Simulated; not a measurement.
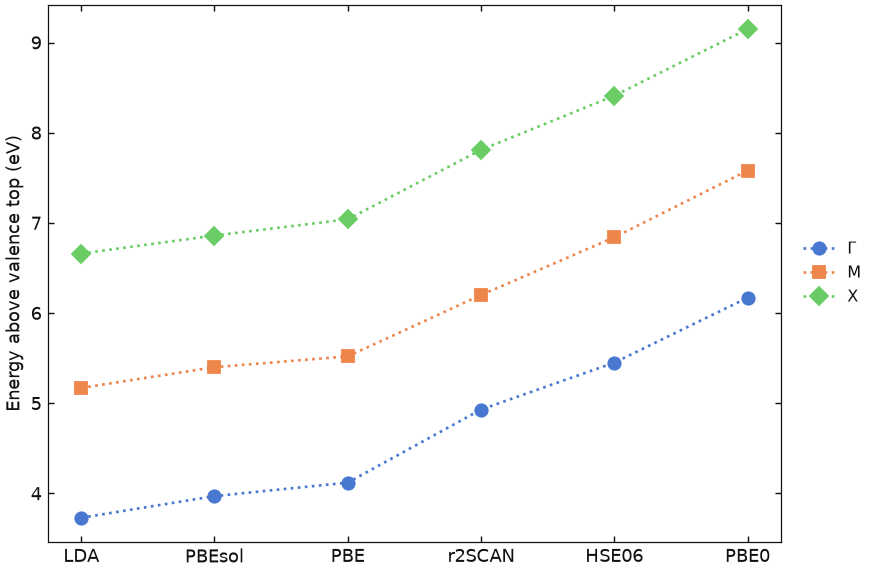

Lowest conduction level at each named k point, counted from the valence-band top at M, by several methods on one cell of CsCl-type NaCl, space group Pm-3m, 2 atoms in the cell, volume scaled by a factor 0.96; cubic a = 3.455 Å. All runs are without spin-orbit coupling and carry no moments.

Q: Does HSE06 shift these levels rigidly from PBE?

A: The shifts are +1.33 eV at Γ, +1.32 eV at M and +1.37 eV at X, and at points that aren't plotted +1.33 eV (R): over the named points that both runs hold, a spread of 0.05 eV on a mean of 1.34 eV, so one shift describes them well.

Q: How do the methods rank at Γ?

A: From low to high: LDA 3.73, PBEsol 3.97, PBE 4.12, r2SCAN 4.93, HSE06 5.45, PBE0 6.17 eV.

Q: Do the methods agree on which of these conduction levels is lowest?

A: Yes: all put it at Γ.

| method | program | Γ (eV) | M (eV) | X (eV) |
| --- | --- | --- | --- | --- |
| LDA | unnamed code | 3.73 | 5.17 | 6.66 |
| PBEsol | unnamed code | 3.97 | 5.40 | 6.86 |
| PBE | unnamed code | 4.12 | 5.52 | 7.04 |
| r2SCAN | unnamed code | 4.93 | 6.20 | 7.81 |
| HSE06 | unnamed code | 5.45 | 6.84 | 8.41 |
| PBE0 | unnamed code | 6.17 | 7.58 | 9.15 |

Settings. LDA: built-in PAW, 8×8×8 k mesh, 420 eV cutoff, Fermi-Dirac smearing of 0.05 eV. PBEsol: built-in PAW, 8×8×8 k mesh, 420 eV cutoff, Fermi-Dirac smearing of 0.05 eV. PBE: built-in PAW, 8×8×8 k mesh, 420 eV cutoff, Fermi-Dirac smearing of 0.05 eV. r2SCAN: built-in PAW, 8×8×8 k mesh, 500 eV cutoff, Fermi-Dirac smearing of 0.05 eV. HSE06: built-in PAW, 4×4×4 k mesh, 420 eV cutoff, Fermi-Dirac smearing of 0.05 eV. PBE0: built-in PAW, 4×4×4 k mesh, 420 eV cutoff, Fermi-Dirac smearing of 0.05 eV.

These are six of the 9 methods that were run on this cell. The usual form of NaCl is rocksalt. LDA, PBEsol, r2SCAN, HSE06 and PBE0: the PAW data sets were made with another functional. LDA, GGA and most meta-GGA functionals understate gaps. HSE06 and PBE0: the k mesh is coarse, so the values aren't converged, least of all with exact exchange.

Wall time of the runs with 2 atoms in the input: PBEsol single point, 0.65 s on 2 threads; PBE single point, 0.98 s on one thread; LDA single point, 1 s on one thread; r2SCAN single point, 1.7 s on 2 threads; PBE0 single point, 4.2 s on one NVIDIA H100 GPU, with 2 threads; HSE06 single point, 6.6 s on one NVIDIA H100 GPU, with 2 threads. They ran on 1 to 2 threads of various AMD EPYC, Arm Neoverse and Intel Xeon processors, plus one NVIDIA H100 GPU for 2 of the runs. Each time covers all that its run computed. The hosts were shared, so the times are rough. The program was a development build.
